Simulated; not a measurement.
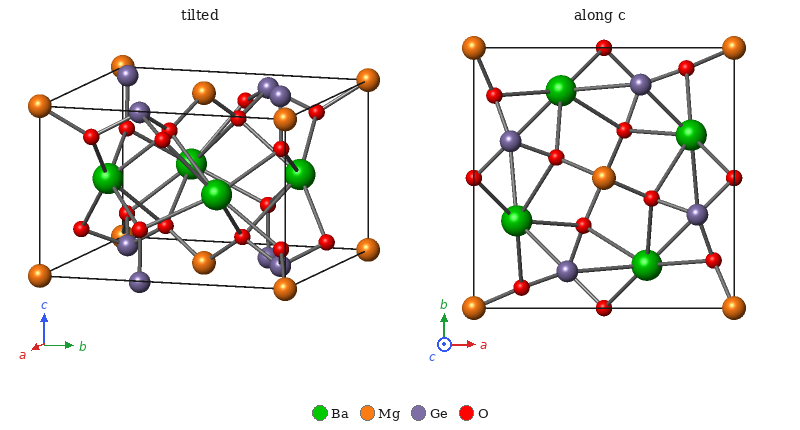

Crystal structure, ball-and-stick style, seen slightly off an axis and along the c axis. One conventional unit cell is outlined, and atoms on its boundary appear in each equivalent place.

The lattice constants are a = 8.408 Å, b = 8.408 Å, c = 5.584 Å, α = 90.00°, β = 90.00°, γ = 90.00°.

Sticks join Ba–O up to 3.47 Å, Ge–O up to 2.22 Å, Mg–O up to 2.48 Å (cut-off distances).

> Count the atoms and give the formula.

Ba2MgGe2O7. The cell holds 4 Ba, 2 Mg, 4 Ge, 14 O, counting shared atoms by their share.

> In how many dimensions do the bonds extend?

With all bonds counted the structure is a three-dimensional framework. Leaving out the bonds to Ba, what remains is MgGe2O7 layers parallel to (001).

Its origin is a structure listed in the Materials Project. Earlier steps of the study may have refined or changed the cell and positions. It was run through an electronic-structure code as a DFT input.

Run time: the run behind this (24 atoms in its input) needed 2 min on one thread of AMD EPYC 7R43 (Zen 3). The host was shared, so the time is rough. The program was a development build.
